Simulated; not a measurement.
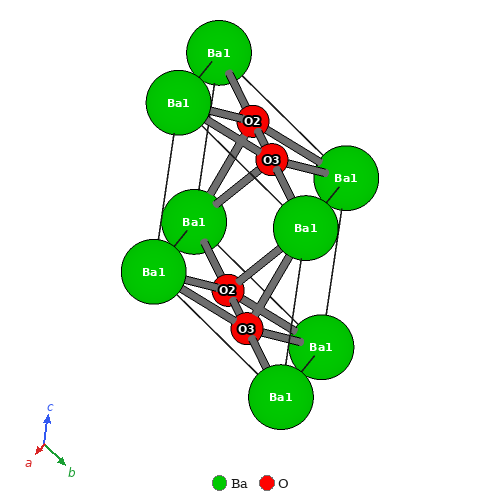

The system is BaO2 (I4/mmm, No. 139; 3 atoms in the cell); the picture shows the reference structure. The cell is strained homogeneously, by one strain along x and y and another along z, with fractional coordinates fixed (x along [1 0 0], z along [0 0 1] of the conventional cell). First axis: strain along x and y. Second axis: strain along z. The grid has 5 × 5 points. At 4 points there is no value. Points are written as (first, second). Energies: meV/atom, counted from the lowest grid point. The reference cell is the one listed in the database, not relaxed at this level. Level of theory: DFT PBEsol, scalar-relativistic, plane waves, PAW. Settings: cutoff 420 eV, k-mesh 10×10×10, gaussian smearing 0.05 eV, no spin polarisation.

Its coordinates:

```xyz
3
Lattice="-1.9008 1.9008 3.3893 1.9008 -1.9008 3.3893 1.9008 1.9008 -3.3893" Properties=species:S:1:pos:R:3 pbc="T T T"
Ba    0.0000    0.0000    0.0000
O     0.0000    0.0000    2.6484
O     0.0000    0.0000    4.1302
```

Range: strain along x and y from −8 to 8 %; strain along z from −8 to 8 %.

> Predict the map.

The lowest grid point is at (0 %, 0 %). It is the only kind of minimum in the scanned range. The highest grid point, (−8 %, −8 %), lies 294 meV/atom above the lowest. Round the minimum the valley is somewhat tilted: raising strain along x and y shifts the best value of strain along z downwards (coupling k₁₂/√(k₁₁k₂₂) about 0.2). The gap on the k-mesh is 2.1 eV at the lowest point and runs from 1.4 to 2.7 eV over the map.

```csv
"strain along z ↓, strain along x and y →",−8,−4,0,4,8
8,187,82,77,135,231
4,154,–,26,–,162
0,150,24,0,39,115
−4,188,–,15,–,106
−8,294,143,94,107,158
```

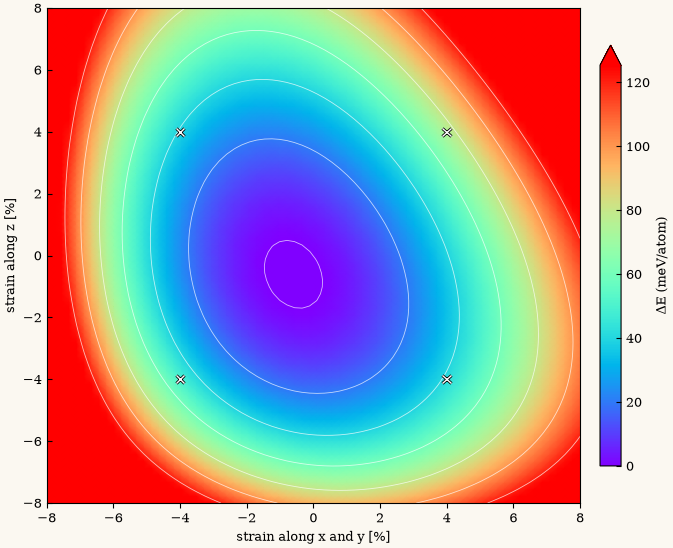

The picture shows a smooth colour map with a few white contour lines, crosses at grid points without a value, one colour for all values above the top of the scale. Between grid points the surface is interpolated.
